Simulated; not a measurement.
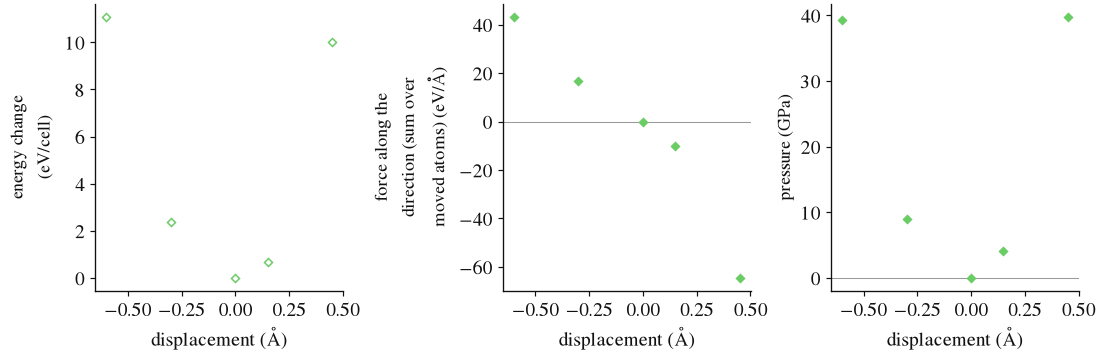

Energy change, force along the direction (sum over moved atoms) and pressure against displacement for SiO₂, space group I-42d (No. 122).

The energy rises on both sides of the starting structure, which is therefore the lowest of these points. The energy change is 11.1 eV/cell at displacement −0.60 Å and 10.0 eV/cell at 0.45 Å; the lowest computed point is at displacement 0.00 Å (0.0 eV/cell), and no other minimum shows. The force along the direction (sum over moved atoms) falls from 43 eV/Å at displacement −0.60 Å to −65 eV/Å at 0.45 Å, and changes sign near 0.00 Å. The pressure goes from 39.3 GPa at displacement −0.60 Å to 39.8 GPa at 0.45 Å, not monotonically, with a low of 0.0 GPa at 0.00 Å.

How it was computed, with an electronic-structure code: one atom of a crystal moved along a line, all else fixed, by plane-wave density functional theory with PAW datasets, free energies less that of the undisturbed cell, pressure positive in compression; scalar-relativistic. Level: r2SCAN, no spin polarisation.

```json
{"setting": "wave cutoff", "value": "500 eV"}
{"setting": "k mesh", "value": "6×6×6"}
{"setting": "occupations", "value": "Gaussian"}
{"setting": "smearing width", "value": "0.05 eV"}
{"setting": "k shift", "value": "(0, 0, 0) (mesh steps)"}
{"setting": "start", "value": "relaxed"}
{"setting": "moved atom", "value": "3"}
{"setting": "direction", "value": "(0.7668, -0.3011, 0.5668) (Cartesian unit vector)"}
```

Structure:
```yaml
crystal:
  lattice:
    - [-2.47324, 2.47324, 3.65636]
    - [2.47324, -2.47324, 3.65636]
    - [2.47324, 2.47324, -3.65636]
  atoms:
    - { symbol: Si, position: [0.00000, 0.00000, 0.00000] }
    - { symbol: Si, position: [0.75000, 0.25000, 0.50000] }
    - { symbol: O, position: [0.97317, 0.62500, 0.84817] }
    - { symbol: O, position: [0.37500, 0.22317, 0.34817] }
    - { symbol: O, position: [0.77683, 0.12500, 0.15183] }
    - { symbol: O, position: [0.87500, 0.02683, 0.65183] }
```

Note: atoms far too close at some points of the scan.

Cost: 5 of the runs behind this (r2SCAN single point; inputs of 6 atoms) needed 24 to 88 s of wall time each (median 80 s), on one thread of Intel Xeon at 2.5 GHz (Skylake/Cascade Lake). Launch command: `dft run input.yaml --threads 1 --pin off --max-ram 2560MiB --backend cpu --events-out ev --progress --plain --runs-dir out`. The hosts were shared, and the program was a development build.
